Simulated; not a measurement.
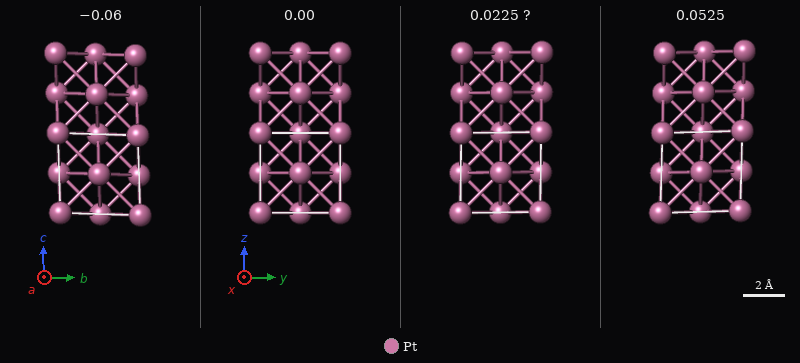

A scan of crystalline Pt (Fm-3m): the cell is strained in shear in the yz plane, with the atoms kept at their fractional coordinates. x, y and z are the Cartesian axes of the input. The picture is a ball-and-stick view of the conventional cell (4 times the calculation's cell), repeated 1 × 1 × 2 with one cell outlined, seen along the a axis. Lengths and directions refer to the drawn axes.

Theory: DFT r2SCAN, scalar-relativistic, plane waves, PAW. (plane-wave cutoff 500 eV; k-point mesh 20 × 20 × 20; occupations gaussian; smearing width 0.15 eV; no spin polarisation). Energies (free energies at the smearing named) are counted from the cell as listed in its source, which wasn't relaxed.

```
engineering shear strain  energy change (meV/atom)
                 −0.0600                      13.7
                 −0.0300                       3.3
                  0.0000                       0.0
                  0.0075                       0.2
                  0.0150                       0.8
                  0.0225                         ?
                  0.0375                       5.1
                  0.0450                       7.5
                  0.0525                      10.3
```

Q: Fill in the missing row.

A: A straight line between the two neighbours gives 2.2 meV/atom. A cubic through the four nearest rows (0.0075, 0.0150, 0.0375, 0.0450) gives, with Lagrange weights, (−0.3000)(0.2) + (1.0000)(0.8) + (0.5000)(5.1) + (−0.2000)(7.5) = 1.8 meV/atom. The calculation gives 1.8 meV/atom, so the cubic is right to the digits shown and the straight line 0.4 meV/atom too high, as the curve bends upwards here.

The whole profile:

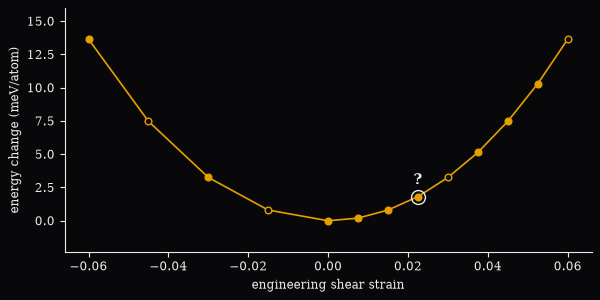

Timing: 9 of the runs behind this (r2SCAN single point) took 6.5 to 71 s of wall time each (median 56 s), on one thread of Intel Xeon Platinum 8259CL (Skylake/Cascade Lake) or Intel Xeon at 2.5 GHz (Skylake/Cascade Lake). Launch command: `dft run input.yaml --threads 1 --pin off --max-ram 2560MiB --backend cpu --events-out ev --progress --plain --runs-dir out`. The hosts were shared, so the times are rough. The program was a development build.
